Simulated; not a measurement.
The coordinates of a crystal:

```xyz
8
Lattice="5.5124 0.0000 0.0000 0.0000 5.5124 0.0000 0.0000 0.0000 5.5124" Properties=species:S:1:pos:R:3 pbc="T T T"
Ga    0.0000    0.0000    0.0000
As    1.3781    1.3781    1.3781
Ga    0.0000    2.7562    2.7562
As    1.3781    4.1343    4.1343
Ga    2.7562    0.0000    2.7562
As    4.1343    1.3781    4.1343
Ga    2.7562    2.7562    0.0000
As    4.1343    4.1343    1.3781
```

Q: Work out the structure from the coordinates.

A: The stoichiometry is GaAs. The symmetry is that of F-43m (No. 216), on a face-centred cubic lattice. The arrangement is known as zinc blende (sphalerite type). It has 8 atoms to the cell (4 Ga, 4 As). The polyhedra are GaAs4 tetrahedra; they share corners. Each Ga atom is coordinated by four As in a tetrahedral arrangement at 2.39 Å. Each As atom has four Ga in a tetrahedral arrangement at 2.39 Å around it. The bonds build a three-dimensional framework.

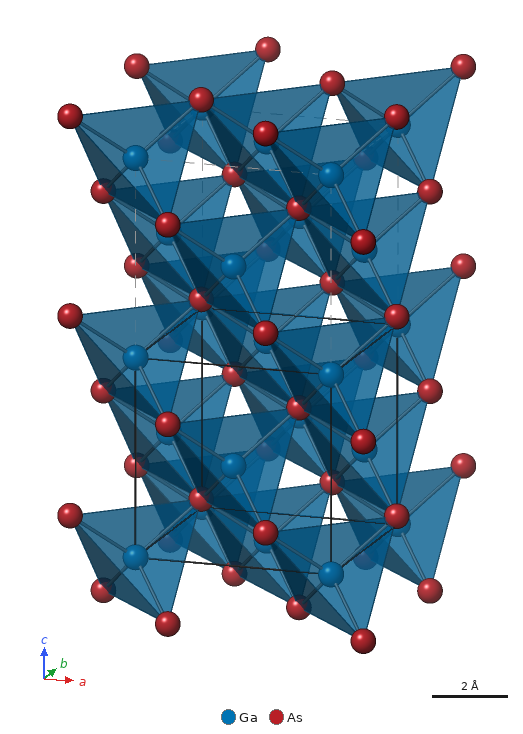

The image is a polyhedral drawing of a crystal, viewed slightly off an axis. A block of 1×1×2 cells is shown, with one conventional unit cell in solid outline. Some neighbours outside the box are added.

The initial geometry was a structure as deposited in the Crystallography Open Database. The cell was then strained or its atoms displaced on purpose. It went into a calculation with the program.

At this level of theory the run's own cell isn't at rest (compressed, at 10 GPa), so its distances can differ from those at equilibrium, the more so the softer the solid.

Timing: the PBE single point behind this (2 atoms in its input) took 3.7 s on one thread of Arm Neoverse V1, with a peak memory of 0.33 GiB. Command: `dft run input.yaml --threads 1 --pin off --max-ram 2560MiB --backend cpu --events-out ev --progress --plain --runs-dir out`. The host was shared, so the time is rough. The program was a development build.
